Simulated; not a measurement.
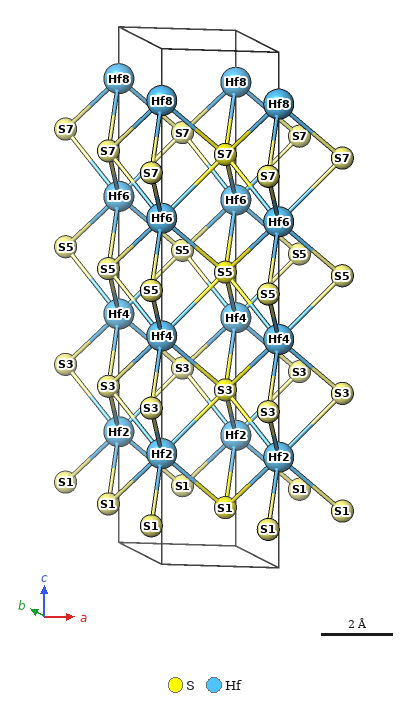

The input geometry (ball-and-stick view of the cell of the calculation, seen slightly off an axis; neighbours outside the cell are drawn fainter; atoms are numbered from 1 in the order of the input). An atom can appear more than once, as a periodic image. Near neighbours in the periodic cell (some may lie outside the picture): S has 3 Hf at 2.58 Å; Hf has 6 S at 2.58 Å; S has 6 Hf at 2.58 Å; Hf has 3 S at 2.58 Å.

# Single-point calculation of HfS (part 1 of 3)

The run: single-point calculation of HfS (slab, 8 atoms in the cell). Method and program: DFT PBEsol, scalar-relativistic, plane waves, PAW, no spin polarisation.

The structure derives from a Materials Project entry. It belongs to a series of runs on one base structure; here: vacuum: 3. Figures and captions count atoms from 1; the log counts them from 0 in places.

**Output**
```
Engine: dft, x86_64-unknown-linux-gnu
Pseudopotentials: kind: paw
Pseudopotential: S, paw, valence charge 6, recommended cutoff 420 eV (normal), S.paw
Pseudopotential: Hf, paw, valence charge 26, recommended cutoff 420 eV (normal), Hf.paw
Functional definition: PBEsol
  exchange = pbesol_x
  correlation = pbesol_c
Crystal: 8 atoms, lattice volume = 145.798 Å³
Basis set: ecut = 420 eV, 2881 PW (Γ), exchange–correlation on 48×48×200 points (8 copies of the dense FFT grid, shifted against one another)
Bands: 77, of which v1, the nominal top of the filled ones, is band 64 counted from 1 (63 counted from 0)
Symmetry: 6 space group operations
Space group: P3m1 (ITA 156), of the structure as read, at distance tolerance 5.3e-5 Å
k-points: 19 of 144 (time reversal used)
Non-local potential: S, projectors of the file, l = 0: 2, l = 1: 2, l = 2: 2
Non-local potential: Hf, projectors of the file, l = 0: 3, l = 1: 2, l = 2: 2, l = 3: 3
PAW form: soft (Blöchl's): semilocal exchange-correlation on the pseudo side does not see the compensation charge
PAW frozen core: S, regenerated for the run's functional, and the local potential with it (the file was generated under x = pbe(κ = 0.804, μ = 0.2195149727645171), c = pbe(β = 0.06672455060314922))
PAW frozen core: Hf, regenerated for the run's functional, and the local potential with it (the file was generated under x = pbe(κ = 0.804, μ = 0.2195149727645171), c = pbe(β = 0.06672455060314922))
PAW one-centre angular grid: S, 110 points (default); XC on 64 Gauss nodes
PAW one-centre angular grid: Hf, 590 points (default); XC on 64 Gauss nodes
Initial density: superposition of atomic densities (neutral atoms: chi_scale 0, normalization atom), corrected by the library's trained network
Initial wavefunctions: pseudopotential atomic-orbital guess
Functional: x = pbesol(κ = 0.804, μ = 0.12345679012345678), c = pbesol(β = 0.046)
```

The PBEsol single point behind this (8 atoms in its input) took 1.9 min on one thread of Intel Xeon Platinum 8259CL (Skylake/Cascade Lake), with a peak memory of 0.52 GiB. The command was `dft run input.yaml --threads 1 --pin off --max-ram 2560MiB --backend cpu --events-out ev --progress --plain --runs-dir out`. The host was shared, and the program was a development build.
